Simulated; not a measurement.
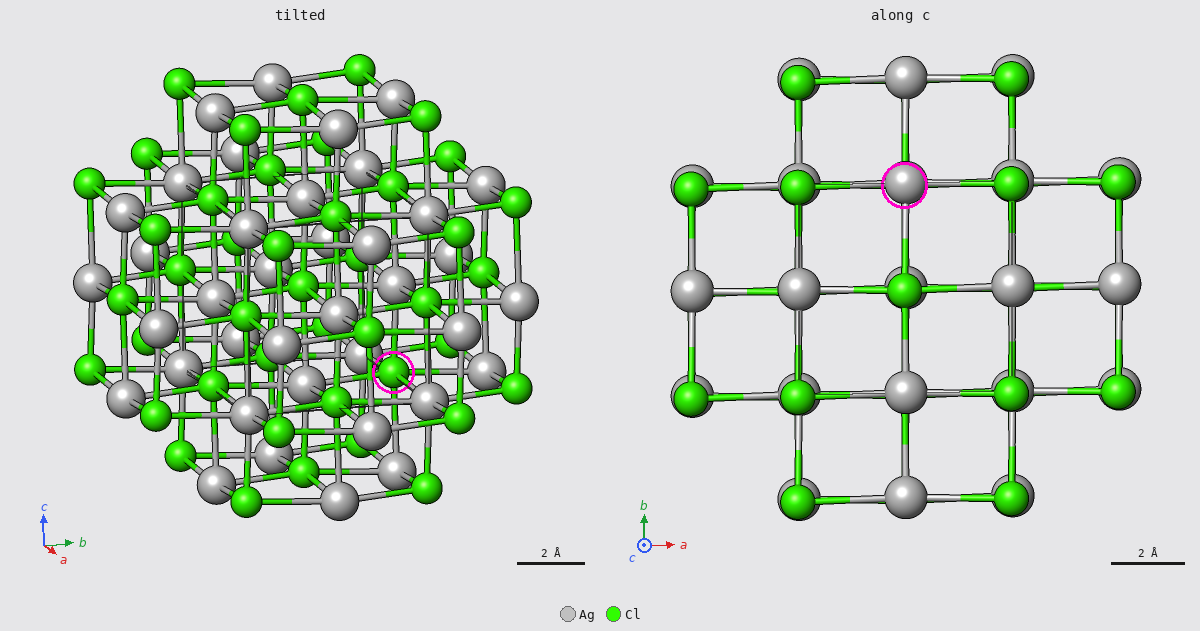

The image is a ball-and-stick drawing of a crystal, viewed slightly off an axis and along the c axis. The wireframe shows the drawn cell (a repeat of the simulation cell). Atoms of adjacent cells appear where they bond to atoms in the box.

Cell parameters: a = 5.858 Å, b = 5.756 Å, c = 5.794 Å, α = 90.60°, β = 90.58°, γ = 89.02°.

The composition is AgCl.

What does the coordination shell of Ag look like?

Answer. Each Ag has six Cl in a distorted octahedral arrangement at about 2.7 to 3.1 Å.

Identify the circled atom and its coordination.

Answer. It is a chlorine atom, bonded to six Ag in a distorted octahedral arrangement at about 2.7 to 3.1 Å.

What kind of network do the bonds form?

Answer. The bonds build a three-dimensional framework.

Name the symmetric structure of which this is a distorted version.

Answer. It is a distorted form of a face-centred cubic structure, space group Fm-3m (No. 225) within 0.45 Å: rock salt (NaCl type).

It goes back to a structure as deposited in the Crystallography Open Database. The cell was then strained or its atoms displaced on purpose. A calculation with the program used it as input.

Time and hardware: the PBE single point behind this (2 atoms in its input) took 5.4 s (wall time) on one thread (processor not recorded). The command was `dft run input.yaml --threads 1 --pin off --max-ram 1331MiB --backend cpu --events-out ev --progress --plain --runs-dir out`. The program was a development build.
